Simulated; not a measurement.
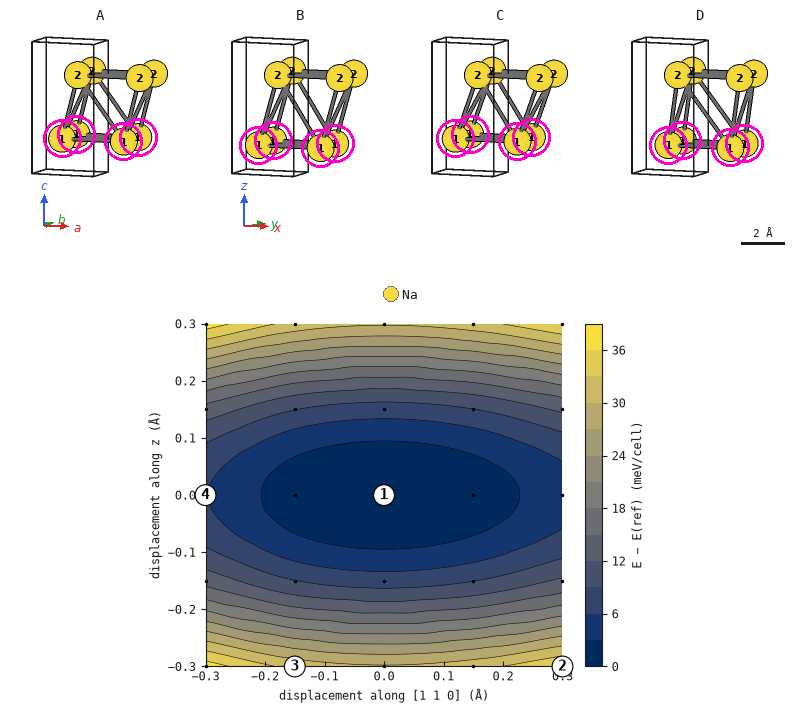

A scan of solid Na (P6_3/mmc): Na1 (one in each cell of 2 atoms) is moved over the plane of the Cartesian directions [1 1 0] and z, all else fixed. The map is interpolated between the computed points (dots). The frames are shuffled; each belongs to one numbered point. Style: ball-and-stick. Shown: the cell of the calculation, repeated 2 × 2 × 1 with one cell outlined, nearly along the normal of the scanned plane. The ringed atoms are those of the scanned coordinates.

Method: DFT PBEsol, scalar-relativistic, plane waves, PAW. (plane-wave cutoff 420 eV; k-point mesh 12 × 12 × 8; occupations gaussian; smearing width 0.15 eV; no spin polarisation). Energies (free energies at the smearing named) are counted from the cell as listed in its source, which wasn't relaxed.

Which frame belongs to which numbered point?

Point 1 is frame A, at (0.00, 0.00) and 0.0 meV/cell; 2 is frame D, at (0.30, −0.30) and 36.0 meV/cell; 3 is frame B, at (−0.15, −0.30) and 32.1 meV/cell; 4 is frame C, at (−0.30, 0.00) and 6.1 meV/cell. In pairs of (displacement along [1 1 0] (Å); displacement along z (Å)): the lowest computed point lies at (0.00, 0.00) (0.0 meV/cell), the highest at (−0.30, −0.30), (−0.30, 0.30) (37.6 meV/cell).  Over the ranges scanned the energy rises more along the second axis, the displacement along z.

Run times: 15 of the runs behind this (PBEsol single point; inputs of 2 atoms) took 4.6 to 29 s of wall time each (median 19 s), on one thread of Arm Neoverse V1 or Arm Neoverse V2. Launch command: `dft run input.yaml --threads 1 --pin off --max-ram 2560MiB --backend cpu --events-out ev --progress --plain --runs-dir out`. The hosts were shared with other jobs. The program was a development build.
